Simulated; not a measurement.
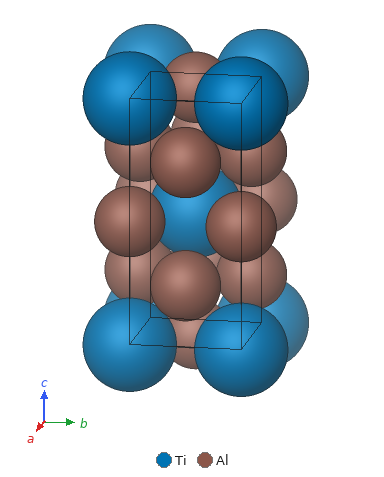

An orthographic space-filling view of the structure, slightly off an axis. Thin lines show the conventional unit cell, with boundary atoms drawn in all their periodic places.

TiAl$_{3}$, space group I4/mmm (No. 139), a = 3.845 Å, b = 3.845 Å, c = 8.623 Å, α = 90.00°, β = 90.00°, γ = 90.00°. Starting structure: a structure listed in the Materials Project. Earlier steps of the study may have refined or changed the cell and positions. The program was used for an electronic-structure calculation on it.

This one geometry was computed with an electronic-structure code (DFT, plane waves, PAW) at three levels of theory: PBE, LDA and r2SCAN.

Which level gives the highest pressure at this volume, and what does that say about its equilibrium volume?

Highest: PBE (0.0 GPa), which points to the largest equilibrium volume. Lowest, with the smallest volume: LDA (-5.4 GPa). Levels within 0.5 GPa of each other can't be told apart.

How does the band gap change with the level of theory?

All levels give a metal.

Collect the results in a table.

| level | cutoff (eV) | k-mesh of the run's cell | gap (eV) | pressure (GPa) |
| --- | --- | --- | --- | --- |
| PBE | 420 | 16×16×16 | metal | 0.0 |
| LDA | 420 | 16×16×16 | metal | -5.4 |
| r2SCAN | 500 | 16×16×16 | metal | -2.0 |

Gaps are taken on the k-mesh, the band path or extra points of each run.

Wall times with 4 atoms in the input: PBE single point, 96 s on one thread of Arm Neoverse V2; LDA single point, 2.4 min on one thread of AMD EPYC (Zen 3); r2SCAN single point, 4.1 min on one thread of AMD EPYC (Zen 3). Each time covers all that its run computed. The hosts were shared, so the times are rough. The program was a development build.
